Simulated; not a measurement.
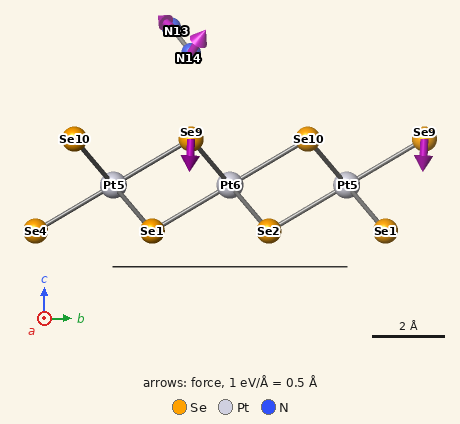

Starting geometry of a slab of composition Pt₂Se₄N (cut from the P-3m1 phase) with the computed forces as purple arrows. Style: ball-and-stick. Shown: the cell of the calculation, outlined in the plane, without the vacuum, along the a axis.

Case: 1 N2 a cell, tilted, over a top Se site. The slab is the (0 0 1) face of PtSe2 with N2 on it. 4 atoms are held fixed.

Computed with an electronic-structure code, DFT PBE+D3(BJ), scalar-relativistic, plane waves, PAW.

The input:
```yaml
crystal:
  lattice:
    - [7.5434048737, 0.0, 0.0]
    - [-3.7717024368, 6.5327802516, 0.0]
    - [0.0, 0.0, 21.2718116858]
  atoms:
    - { symbol: Se, position: [0.3333333333, 0.1666666667, 0.3760845629] }
    - { symbol: Se, position: [0.3333333333, 0.6666666667, 0.3760845629] }
    - { symbol: Se, position: [0.8333333333, 0.1666666667, 0.3760845629] }
    - { symbol: Se, position: [0.8333333333, 0.6666666667, 0.3760845629] }
    - { symbol: Pt, position: [0.0, 0.0, 0.4366136491] }
    - { symbol: Pt, position: [0.0, 0.5, 0.4366136491] }
    - { symbol: Pt, position: [0.5, 0.0, 0.4366136491] }
    - { symbol: Pt, position: [0.5, 0.5, 0.4366136491] }
    - { symbol: Se, position: [0.1666666667, 0.3333333333, 0.4971451533] }
    - { symbol: Se, position: [0.1666666667, 0.8333333333, 0.4971451533] }
    - { symbol: Se, position: [0.6666666667, 0.3333333333, 0.4971451533] }
    - { symbol: Se, position: [0.6666666667, 0.8333333333, 0.4971451533] }
    - { symbol: "N", position: [0.040709044, 0.2483577872, 0.6443352491] }
    - { symbol: "N", position: [0.1666666667, 0.3333333333, 0.6109107335] }
basis:
  ecutwfc: 420
kpoints:
  mp_grid: { grid: [3, 3, 1] }
hamiltonian:
  xc: pbe
  dispersion: d3bj
scf:
  occupations: { method: gaussian, width: 0.1 }
output:
  forces: true
  eigenvalues: true
  write_density: true
  write_potential: true
  elf: true
  volumetric_format: npy
relax:
  adjacent_minimum: "off"
  f_tol: 0.04
  max_steps: 100
  constraints: [{ sites: [0, 1, 2, 3] }]
efield:
  axis: 3
  dipole_correction: true
  ramp_width: 0.04
```

Command:
```bash
dft run input.yaml --threads 4 --pin off --max-ram 10240MiB --backend cpu --events-out ev --progress --plain --runs-dir out
```

Question: What follows when this structure is relaxed?

Answer: It isn't relaxed: the largest force vector, on Se9, is 1.86 eV/Å. The final displacements have little in common with the starting forces (cosine between the two patterns 0.18). After 22 accepted moves (27 points after the start) the energy has fallen by 0.649 eV per cell of the calculation. Largest force component: 1.9 eV/Å at the start, 0.0076 eV/Å at the end. The line search rejected the trial steps at points 11, 15, 20, 24, 26 of the run, counted from 0. The forces were under the threshold at step 6, but the run went on from there. The largest move is that of N14, 1.78 Å at 57° to the normal (+c side). Se and Pt stay in place. The cell doesn't change. Among the contacts that change: Se9–N14 2.420 → 3.703 Å. The run took 11 min on 4 threads of Arm Neoverse V2 (shared host), peak memory 2.8 GiB.

Limits of the set-up: the periodic images lie only 7.5 Å apart, so the values are limited by the cell's size.
